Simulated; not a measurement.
**Single-point calculation, with input and output: Si23C24 (charge −2) (part 3 of 3)**

Si23C24 (defect cell, 47 atoms in the cell, total charge −2); DFT PBE, scalar-relativistic, plane waves, PAW, spin-polarised; cutoff 420 eV, 2×2×2 k-mesh, Gaussian smearing of 0.05 eV, collinear spins. The structure derives from an entry of the Crystallography Open Database.

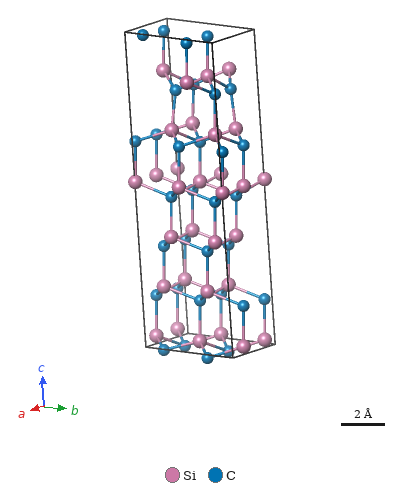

Figure 1. The structure as given in the input (ball-and-stick view of the cell of the calculation, seen slightly off an axis). An atom can appear more than once, as a periodic image.

## What the program printed, continued
```
  k-point 0 ↑: bands = ["-6.5485", "-5.9537", "-5.6766", "-4.3902", "-4.2694", "-3.1544", "-3.1225", "-3.1167", "-2.8601", "-2.8417", "-2.8347", "-2.7863", "-2.5779", "-2.5033", "-2.4159", "-2.2270", "-2.1485", "-1.8865", "-1.8639", "-1.7412", "-1.6160", "-1.1822", "-1.1769", "-0.7187", "0.3050", "0.3898", "0.4679", "0.6058", "0.8531", "0.9591", "1.0436", "1.2433", "1.3006", "1.3554", "1.5066", "1.6562", "1.7460", "2.0326", "2.1170", "2.1743", "2.2479", "2.4023", "2.7711", "2.9292", "4.3654", "4.5474", "4.7437", "4.7842", "4.9455", "4.9540", "5.4414", "5.4529", "5.5457", "5.6601", "5.6748", "5.6777", "5.7988", "5.9587", "6.0535", "6.0930", "6.1244", "6.1576", "6.4588", "6.4956", "6.5910", "6.6168", "6.6716", "6.7742", "6.8689", "7.0423", "7.1498", "7.1806", "7.2159", "7.3162", "7.3526", "7.5422", "7.6558", "7.6618", "7.7135", "7.7174", "7.7843", "7.9509", "7.9953", "8.0661", "8.0697", "8.1006", "8.4038", "8.4104", "8.6269", "8.6301", "8.6959", "9.1412", "9.1465", "10.0497", "10.7825", "10.8051", "11.0356", "11.1731", "11.1782", "11.7818", "11.7880", "11.9211", "12.1631", "12.2917", "12.4035", "12.5737", "12.6010", "12.9864", "13.5632", "13.7392", "13.8003", "13.9375", "14.0049", "14.1643", "14.3332", "14.3500", "14.5550", "14.6635", "14.7608", "14.8231", "15.0068", "15.1165", "15.2473", "15.2787", "15.5763", "15.6551", "15.7745", "15.7925", "15.8122", "15.8460", "16.0021", "16.0610", "16.1961", "16.2364", "16.2555", "16.2902", "16.3176", "16.3828", "16.5434", "16.5448", "16.5570", "16.7712", "16.8046"]
  k-point 1 ↑: bands = ["-6.5265", "-6.1067", "-5.2532", "-5.0886", "-3.5208", "-3.2449", "-3.1527", "-3.1252", "-3.1154", "-2.8620", "-2.8294", "-2.7972", "-2.5651", "-2.5303", "-2.3812", "-2.2619", "-2.1047", "-1.9510", "-1.8104", "-1.7751", "-1.6038", "-1.1815", "-1.1794", "-0.6827", "0.3402", "0.4684", "0.4978", "0.8492", "1.0158", "1.0214", "1.0510", "1.1455", "1.1551", "1.3080", "1.4672", "1.4958", "1.6173", "1.7196", "2.1089", "2.2104", "2.2933", "2.3558", "2.4636", "4.2751", "4.4446", "4.4820", "4.6089", "4.6485", "4.6902", "4.8339", "5.0739", "5.4870", "5.5625", "5.6537", "5.6700", "5.6832", "5.8703", "5.9984", "6.0778", "6.1235", "6.1265", "6.1622", "6.1696", "6.4202", "6.5302", "6.6214", "6.7456", "6.8149", "6.9981", "7.1650", "7.1881", "7.2175", "7.2686", "7.3377", "7.4652", "7.5580", "7.5784", "7.6562", "7.7055", "7.7125", "7.9714", "8.0172", "8.0467", "8.0743", "8.0755", "8.1071", "8.3027", "8.3876", "8.3973", "8.6389", "8.6447", "9.1363", "9.1492", "9.9827", "10.7765", "10.8607", "11.0409", "11.1726", "11.1793", "11.7817", "11.7889", "11.9325", "12.1725", "12.1778", "12.3932", "12.5993", "12.9718", "12.9809", "13.5662", "13.6124", "13.8189", "13.8581", "13.9290", "14.0079", "14.2435", "14.3753", "14.5260", "14.7387", "14.7423", "14.9334", "15.0225", "15.1151", "15.1892", "15.4425", "15.5710", "15.6184", "15.7927", "15.7986", "15.8318", "15.9179", "16.0032", "16.0224", "16.0865", "16.1637", "16.1750", "16.2791", "16.3154", "16.3345", "16.4320", "16.4715", "16.5423", "16.7650", "16.8237"]
  k-point 2 ↑: bands = ["-5.5168", "-5.4643", "-4.9501", "-4.8662", "-4.8617", "-4.4675", "-3.5457", "-3.5253", "-3.5032", "-3.4445", "-3.3733", "-3.2905", "-3.1450", "-2.9046", "-2.5584", "-2.4706", "-2.2648", "-2.0921", "-1.9436", "-1.6694", "-1.4612", "-0.9291", "-0.9282", "-0.7312", "1.2392", "1.4540", "1.6031", "1.6113", "1.7067", "1.7086", "1.8883", "1.9633", "2.2551", "2.5932", "2.7539", "2.8828", "2.9618", "2.9927", "3.0748", "3.2016", "3.4020", "3.6358", "3.8005", "3.9450", "4.1211", "4.1754", "4.1871", "4.2346", "4.2749", "4.3067", "4.3436", "4.4378", "4.5384", "4.5822", "4.8321", "4.9260", "4.9908", "5.1619", "5.1915", "5.3334", "5.3520", "5.3913", "5.5509", "5.5870", "5.6586", "5.8220", "5.9081", "6.1721", "6.4556", "6.4922", "6.5671", "6.7038", "6.7450", "6.8377", "6.8837", "6.9472", "6.9561", "7.0610", "7.1197", "7.1827", "7.2679", "7.2838", "7.3932", "7.4219", "7.4948", "7.7537", "7.7776", "7.9325", "7.9760", "8.2696", "8.4833", "8.6170", "8.6878", "9.5439", "10.6060", "11.0931", "12.5123", "12.5374", "12.7792", "12.8405", "12.9838", "13.0111", "13.1584", "13.2849", "13.2870", "13.4080", "13.5116", "13.7179", "13.9833", "14.1327", "14.1514", "14.2352", "14.8165", "15.1073", "15.2381", "15.2523", "15.3194", "15.3559", "15.4490", "15.5528", "15.6169", "15.7225", "15.7922", "15.8856", "15.8997", "16.1296", "16.3768", "16.5680", "16.6276", "16.7500", "16.8300", "16.8316", "16.8765", "16.9615", "17.0768", "17.1098", "17.1584", "17.2762", "17.3779", "17.4385", "17.4757", "17.5719", "17.7048"]
  k-point 7 ↓: bands = ["-5.4635", "-5.4521", "-5.0920", "-4.9186", "-4.5691", "-4.4012", "-3.7819", "-3.7735", "-3.5185", "-3.5032", "-3.1233", "-3.0763", "-2.9424", "-2.9140", "-2.6487", "-2.4146", "-2.2435", "-2.1652", "-1.8972", "-1.7737", "-1.5057", "-0.9467", "-0.8956", "-0.7211", "1.4497", "1.5003", "1.5940", "1.6635", "1.7043", "1.7469", "1.9754", "2.0633", "2.2606", "2.4533", "2.5232", "2.6378", "2.8001", "3.0567", "3.1579", "3.5232", "3.5840", "3.7143", "3.7696", "3.9366", "3.9757", "4.0548", "4.0616", "4.2669", "4.3257", "4.4023", "4.4597", "4.4882", "4.5780", "4.7417", "4.8723", "4.9312", "4.9725", "5.0176", "5.2358", "5.3412", "5.4024", "5.6273", "5.6483", "5.6909", "5.7836", "5.8187", "5.9099", "6.2125", "6.3139", "6.4123", "6.4666", "6.4953", "6.6928", "6.7661", "6.8111", "6.8447", "6.9457", "7.0024", "7.1097", "7.2779", "7.3319", "7.3972", "7.4458", "7.5162", "7.6380", "7.6875", "7.7995", "7.8640", "8.1404", "8.1652", "8.4439", "8.6047", "8.7348", "9.5566", "10.5948", "11.0868", "12.6007", "12.6384", "12.7151", "12.8716", "13.0749", "13.2092", "13.2605", "13.3022", "13.4498", "13.4830", "13.5565", "13.8216", "13.8973", "14.0615", "14.1456", "14.3029", "14.8393", "14.9155", "15.0160", "15.1859", "15.2251", "15.4515", "15.5165", "15.5999", "15.6211", "15.6793", "15.8142", "16.0877", "16.1706", "16.2242", "16.3701", "16.4635", "16.6579", "16.6848", "16.7679", "16.8572", "16.9652", "16.9909", "17.0643", "17.1119", "17.2507", "17.4158", "17.4734", "17.6153", "17.6403", "17.6940", "17.7313"]
--- Löwdin populations: 47 sites ---
  site symbol       q [e]    m [muB]
     0     Si      2.9244     0.0010
     1     Si      2.9242     0.0010
     2     Si      2.9243     0.0010
     3     Si      2.9802     0.0327
     4     Si      2.9706     0.0294
     5     Si      2.9772     0.0320
     6     Si      2.9772     0.0320
     7     Si      2.9775     0.0249
     8     Si      2.9765     0.0263
     9     Si      2.9779     0.0259
    10     Si      2.9779     0.0259
    11     Si      2.9591    -0.0000
    12     Si      2.9357     0.0001
    13     Si      2.9589     0.0001
    14     Si      2.9588     0.0001
    15     Si      2.9346     0.0030
    16     Si      2.9416     0.0000
    17     Si      2.9437     0.0025
    18     Si      2.9437     0.0025
    19     Si      2.9454     0.0098
    20     Si      2.9551     0.0101
    21     Si      2.9569     0.0104
    22     Si      2.9569     0.0104
    23      C      5.0114    -0.0014
    24      C      5.0368     0.0040
    25      C      5.0147     0.0035
    26      C      5.0147     0.0035
    27      C      5.0331     0.0053
    28      C      5.0244    -0.0016
    29      C      5.0334     0.0052
    30      C      5.0334     0.0052
    31      C      5.0561    -0.0017
    32      C      5.0218     0.0010
    33      C      5.0221     0.0011
    34      C      5.0221     0.0011
    35      C      5.0218     0.0146
    36      C      5.0034    -0.0058
    37      C      5.0177     0.0114
    38      C      5.0177     0.0114
    39      C      5.0058     0.0022
    40      C      4.8226    -0.0004
    41      C      4.8221     0.0019
    42      C      4.8219     0.0018
    43      C      5.0019    -0.0080
    44      C      5.0213     0.0119
    45      C      5.0139     0.0118
    46      C      5.0139     0.0118
  spilling = 0.011122 (of n_electrons = 190.000000)
--- Bader charges: 47 sites ---
  site symbol  charge [e]  shift [e]    m [muB]
     0     Si      2.8144     0.0175     0.0006
     1     Si      2.8149     0.0175     0.0005
     2     Si      2.8149     0.0175     0.0005
     3     Si      2.7541     0.0151     0.0164
     4     Si      2.7624     0.0150     0.0153
     5     Si      2.7596     0.0154     0.0161
     6     Si      2.7596     0.0154     0.0161
     7     Si      2.7484     0.0152     0.0124
     8     Si      2.7730     0.0154     0.0130
     9     Si      2.7490     0.0152     0.0127
    10     Si      2.7490     0.0152     0.0127
    11     Si      2.7867     0.0152     0.0001
    12     Si      2.7735     0.0152     0.0001
    13     Si      2.7876     0.0148     0.0001
    14     Si      2.7876     0.0148     0.0001
    15     Si      2.7750     0.0153     0.0017
    16     Si      2.7867     0.0156     0.0000
    17     Si      2.7852     0.0156     0.0013
    18     Si      2.7852     0.0156     0.0013
    19     Si      2.7760     0.0152     0.0054
    20     Si      2.7781     0.0159     0.0053
    21     Si      2.7734     0.0159     0.0055
    22     Si      2.7735     0.0159     0.0055
    23      C     -2.8084     0.0152     0.0057
    24      C     -2.8089     0.0155     0.0067
    25      C     -2.8098     0.0152     0.0067
    26      C     -2.8098     0.0152     0.0067
    27      C     -2.8212     0.0157     0.0093
    28      C     -2.8191     0.0151     0.0098
    29      C     -2.8227     0.0158     0.0088
    30      C     -2.8227     0.0158     0.0088
    31      C     -2.6375     0.0119    -0.0017
    32      C     -2.8408     0.0157     0.0017
    33      C     -2.8413     0.0162     0.0017
    34      C     -2.8413     0.0157     0.0017
    35      C     -2.8322     0.0150     0.0260
    36      C     -2.8434     0.0150     0.0336
    37      C     -2.8378     0.0150     0.0269
    38      C     -2.8379     0.0150     0.0269
    39      C     -2.8139     0.0162     0.0024
    40      C     -2.2283     0.0131    -0.0002
    41      C     -2.2275     0.0131     0.0021
    42      C     -2.2269     0.0131     0.0021
    43      C     -2.8323     0.0150     0.0326
    44      C     -2.8395     0.0158     0.0260
    45      C     -2.8321     0.0150     0.0269
    46      C     -2.8321     0.0150     0.0269
  estimated error of the sums over rays = 6.0e-4 e
```

## Results in brief

```csv
quantity,value
outcome,converged
electrons treated,190
free energy,−20627.1336 eV
Fermi energy,10.887 eV
gap on the k-point mesh,none (metallic)
net moment of the cell,0.44 μB
integrated absolute moment,0.49 μB
largest force (length of the vector),1.585 eV/Å
hardware,"4 threads of Arm Neoverse N1, 98 GiB of memory available, shared host"
wall time,7 min (CPU time 27 min)
peak memory,2.3 GiB
```

## Notes

The cell is charged and computed with a neutralising background, so its energy and pressure depend on the cell and aren't those of a real crystal. The k-point mesh may be coarse for a cell of this size, so the results may not be converged.
